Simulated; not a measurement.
## MoS₂: 5 runs along one coordinate

System: MoS₂ (P-3m1, 3 atoms in the cell).
Method: Kohn-Sham DFT of a periodic cell, r2SCAN with D3(BJ), built-in PAW, no spin polarisation.

The 5 runs differ only in the geometry, by an even scaling of the cell at fixed fractional positions. The structure derives from a Materials Project entry.

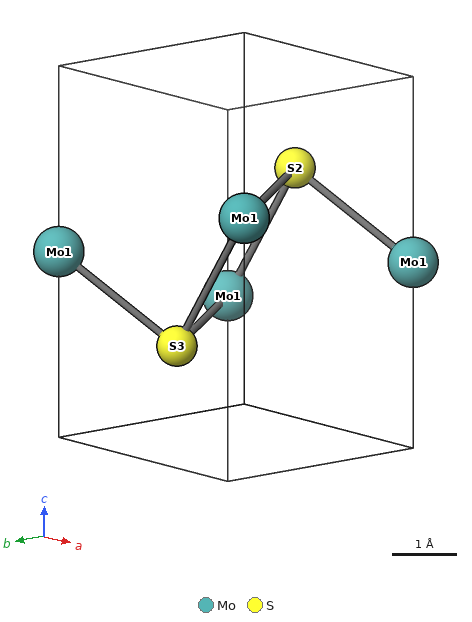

Figure 1. The structure of run 3 (ball-and-stick view of the cell of the calculation, seen at an oblique angle; atoms are numbered from 1 in the order of the input).

**Input of run 3**
```yaml
crystal:
  lattice:
    - [3.2274645616, 0.0, 0.0]
    - [-1.6137322808, 2.7950663001, 0.0]
    - [0.0, 0.0, 6.31247342]
  atoms:
    - { symbol: Mo, position: [0.0, 0.0, 0.5] }
    - { symbol: S, position: [0.6666666667, 0.3333333333, 0.74468068] }
    - { symbol: S, position: [0.3333333333, 0.6666666667, 0.25531932] }
hamiltonian:
  xc: r2scan
  pseudopotentials: { kind: paw }
  dispersion: d3bj
kpoints:
  mp_grid: { grid: [9, 9, 4] }
scf:
  occupations: { method: fermi_dirac, width: 0.05 }
output:
  forces: true
  stress: true
  eigenvalues: true
```

Command:
```bash
dft run input.yaml --threads 2 --pin off --max-ram 5120MiB --backend cpu --events-out ev --progress --plain --runs-dir out
```

Run 2 differs from it as follows:
```diff
-    - [3.2274645616, 0.0, 0.0]
-    - [-1.6137322808, 2.7950663001, 0.0]
-    - [0.0, 0.0, 6.31247342]
+    - [3.2058030729, 0.0, 0.0]
+    - [-1.6029015365, 2.7763069006, 0.0]
+    - [0.0, 0.0, 6.27010655]
```

**Results, with one run withheld**

| run | volume per atom (Å³) | free energy per atom, from the lowest run given (meV) | pressure (GPa) |
| --- | --- | --- | --- |
| 1 | 18.222 | 5.72 | 4.30 |
| 2 | 18.602 | ? | ? |
| 3 | 18.982 | 0.00 | −1.67 |
| 4 | 19.361 | 7.00 | −4.20 |
| 5 | 19.741 | 19.68 | −6.46 |

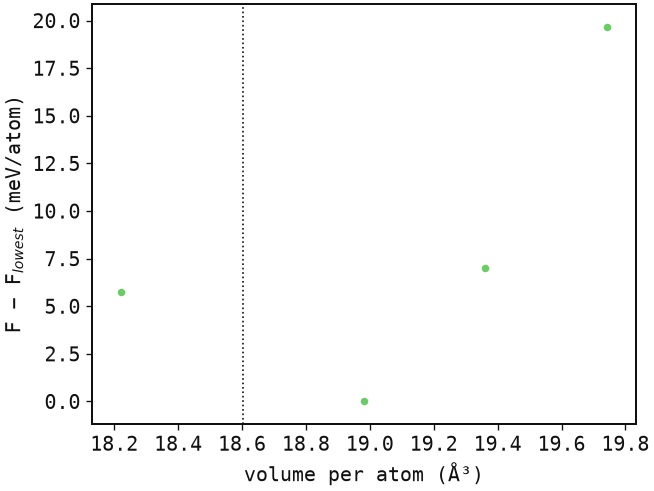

Figure 2. Free energy per atom of the runs given; the dotted line marks run 2.

Fit the runs given and predict run 2.

A quadratic polynomial in V^(−2/3) (the Birch–Murnaghan form), fitted to the 4 runs given, misses them by at most 0.02 meV per atom. With x = V^(−2/3) − 0.14013 Å⁻², it reads F = 1.0022 − 2832.3 x + 9.1868e+05 x² (meV per atom). At run 2 it gives −0.64 meV per atom, and the run itself gives −0.67. The slope of the fit gives a pressure −dF/dV of 1.15 GPa there, and the run prints 1.15 GPa. The fit has its minimum at 18.753 Å³ per atom, where V d²F/dV² gives 140 GPa. Cell shape and fractional positions are held, so this is the stiffness under even scaling; the relaxed bulk modulus wasn't computed and can be far lower in a crystal of layers, chains or molecules like this one.

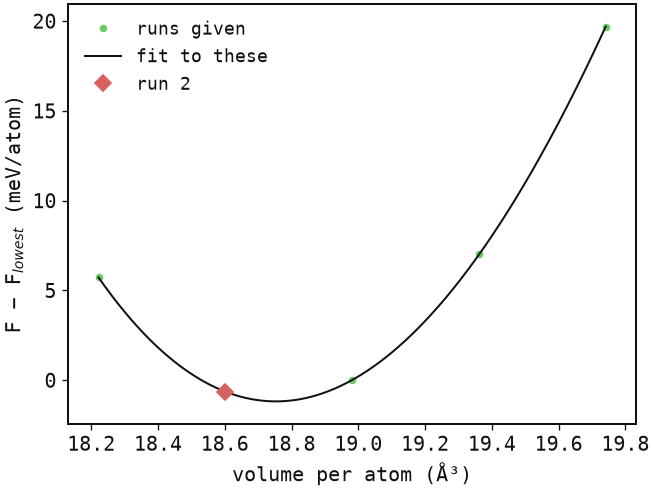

Figure 3. The fit and the withheld run.

**Output, shortened to warnings, some set-up lines, iterations and results (run 2)**
```
Warning: the engine holds no damping parameters fitted to this dispersion correction and functional, so the run takes those fitted to r2scan beside the three-body term, which d3bj leaves out (hamiltonian.dispersion, under Limitations)
Basis set: ecut = 500 eV, 1409 PW (Γ), exchange–correlation on 96×96×192 points (64 copies of the dense FFT grid, shifted against one another)
Symmetry: 12 space group operations
k-points: 43 of 324
Initial density: superposition of atomic densities (neutral atoms: chi_scale 0, normalization atom), corrected by the library's trained network
[...]
SCF iter   1: F=—  HF=-6781.836755 eV  |F-HF|=—  |Δ(HF+E_count)|=         —  Δρ=1.14e-2  dr2=1.48e-1  dr2_τ=4.95e-2  ethr=1.77e-3  ⟨swp⟩=6.0  Hψ=4044  notcnv=0
SCF iter   2: F=—  HF=-6781.856048 eV  |F-HF|=—  |Δ(HF+E_count)|=   1.93e-2  Δρ=6.47e-3  dr2=6.18e-2  dr2_τ=1.06e-2  ethr=5.71e-4  ⟨swp⟩=3.5  Hψ=1739  notcnv=0
SCF iter   3: F=—  HF=-6781.847669 eV  |F-HF|=—  |Δ(HF+E_count)|=   8.38e-3  Δρ=9.91e-4  dr2=1.15e-3  dr2_τ=3.71e-5  ethr=2.38e-4  ⟨swp⟩=2.0  Hψ=1099  notcnv=0
SCF iter   4: F=—  HF=-6781.847781 eV  |F-HF|=—  |Δ(HF+E_count)|=   1.12e-4  Δρ=3.23e-4  dr2=5.55e-5  dr2_τ=8.39e-6  ethr=4.44e-6  ⟨swp⟩=2.0  Hψ=1037  notcnv=0
SCF iter   5: F=—  HF=-6781.847785 eV  |F-HF|=—  |Δ(HF+E_count)|=   3.85e-6  Δρ=7.56e-5  dr2=2.90e-6  dr2_τ=4.73e-7  ethr=2.14e-7  ⟨swp⟩=2.0  Hψ=1152  notcnv=0
SCF iter   6: F=—  HF=-6781.847785 eV  |F-HF|=—  |Δ(HF+E_count)|=   4.02e-7  Δρ=1.88e-5  dr2=1.58e-7  dr2_τ=1.25e-8  ethr=1.11e-8  ⟨swp⟩=2.0  Hψ=1113  notcnv=0
SCF iter   7: F=-6781.847785 eV  HF=-6781.847785 eV  |F-HF|=9.20e-9  |Δ(HF+E_count)|=   3.28e-7  Δρ=5.02e-6  dr2=1.48e-8  dr2_τ=7.88e-10  ethr=3.85e-10  ⟨swp⟩=6.0  Hψ=3322  …
SCF 1 converged in 7 iterations: F = -6781.847785 eV  dr2 = 1.48e-8
SCF converged after 7 iterations
Free energy (F): -6781.847785 eV
Harris-Foulkes:  -6781.847785 eV  (|F-HF|=9.20e-9)
Internal energy: -6781.839209 eV  (E = F + TS)
E sigma→0 (E₀):  -6781.843497 eV
Entropy (-TS):   -0.008577 eV (-2.859 meV/atom)
Fermi energy:    10.362617 eV
--- Per-component energies (eV) ---
  E_band       = -192.072655
  E_kinetic    = 654.840112
  E_local      = -2073.377227  (includes V_loc(G=0)·N_el)
  E_nonlocal   = 198.891318
  E_hartree    = 800.825119
  E_xc         = -362.254127
  E_vxc        = -445.542175  (∫ρ·V_xc dr)
  E_paw        = -4435.970576  (= ΣΔE_a)
  E_vpaw       = -154.317778  (= ΣTr[D̂ρ^β])
  E_aug_tail   = 0.000009  (compensation charges beyond the density's cutoff)
  E_vtau       = 25.788135  (kinetic-family band-sum trace: ∫τ·v_τ [+ j·A + Jᵃ·Aᵃ] dr)
  E_ewald      = -1563.776865
  E_disp       = -0.576233  (pairwise vdW)
  E_core_change = -0.440737  (= ΣΔE_core)
  E_smearing   = -0.008577  (= −TS)
  E_closure    = 0.000000  (closes the sum)
  Σ components = -6781.847785   (vs F -6781.847785, Δ=0.00e0)
--- Forces (eV/Å), atoms counted from 1 ---
  atom   1  Mo    -0.00000000     0.00000000     0.00000000
  atom   2  S      0.00000000     0.00000000     0.42460941
  atom   3  S     -0.00000000     0.00000000    -0.42460941
  max |Σ_I F_I| component: 3.47e-18 eV/Å
--- Stress (GPa, compression-positive) ---
        0.849267       0.000000      -0.000000
        0.000000       0.849267       0.000000
       -0.000000      -0.000000       1.758216
  P = ⅓ Tr σ = 1.1523 GPa (11.523 kbar)
```

Notes on the run: the dispersion correction has no parameters fitted for this combination and takes those fitted for r2SCAN with other terms.

Time and hardware: 5 timed runs behind this (r2SCAN+D3(BJ) single point; inputs of 3 atoms) needed 3.5 to 3.8 s of wall time each (median 3.5 s), on 2 threads of Arm Neoverse V1. The hosts were shared with other jobs. The program was a development build.
